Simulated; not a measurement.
Read the following structure.

```cif
data_structure
_symmetry_space_group_name_H-M 'P 1'
_symmetry_Int_Tables_number 1
_cell_length_a 3.1674
_cell_length_b 3.1674
_cell_length_c 5.2885
_cell_angle_alpha 90.000
_cell_angle_beta 90.000
_cell_angle_gamma 120.000
_cell_volume 45.95
loop_
_atom_site_label
_atom_site_type_symbol
_atom_site_fract_x
_atom_site_fract_y
_atom_site_fract_z
_atom_site_occupancy
Co1 Co 0.33333 0.66667 0.00714 1
Co2 Co 0.66667 0.33333 0.50714 1
O1 O 0.33333 0.66667 0.36786 1
O2 O 0.66667 0.33333 0.86786 1
```

> What crystal do these data define?

Formula: CoO. It is primitive hexagonal, space group P6_3mc (No. 186). In terms of structure types, this is wurtzite. Cell content 2 Co, 2 O; Z = 2. The polyhedra are CoO4 tetrahedra; they share corners. About every Co there are four O in a tetrahedral arrangement at 1.91 to 1.97 Å. About every O there are four Co in a tetrahedral arrangement at 1.91 to 1.97 Å. The bonds build a three-dimensional framework.

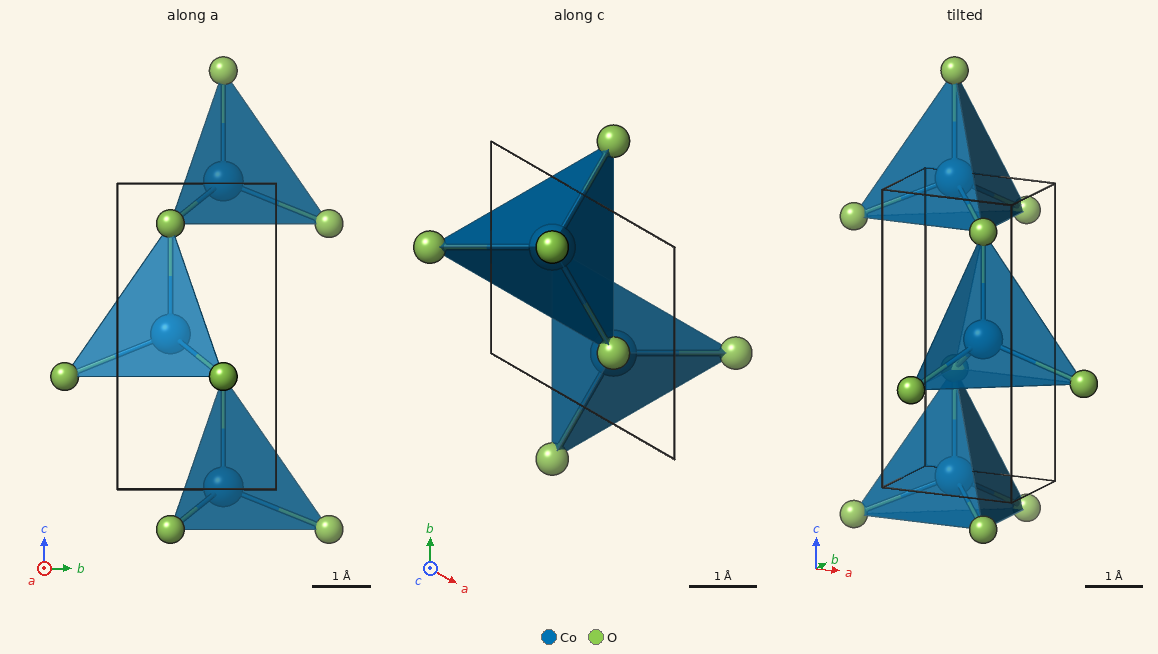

Polyhedral drawing of the structure, looking along the a axis, along the c axis and slightly off an axis. One conventional unit cell is framed, with atoms on its boundary repeated. Some atoms of the next cells are drawn as well.

Starting structure: a structure listed in the Materials Project. Earlier steps of the study, as a rule a relaxation of our own, may have changed the cell and positions, so they can lie some per cent off the listed ones. It was run through an electronic-structure code as a DFT input.
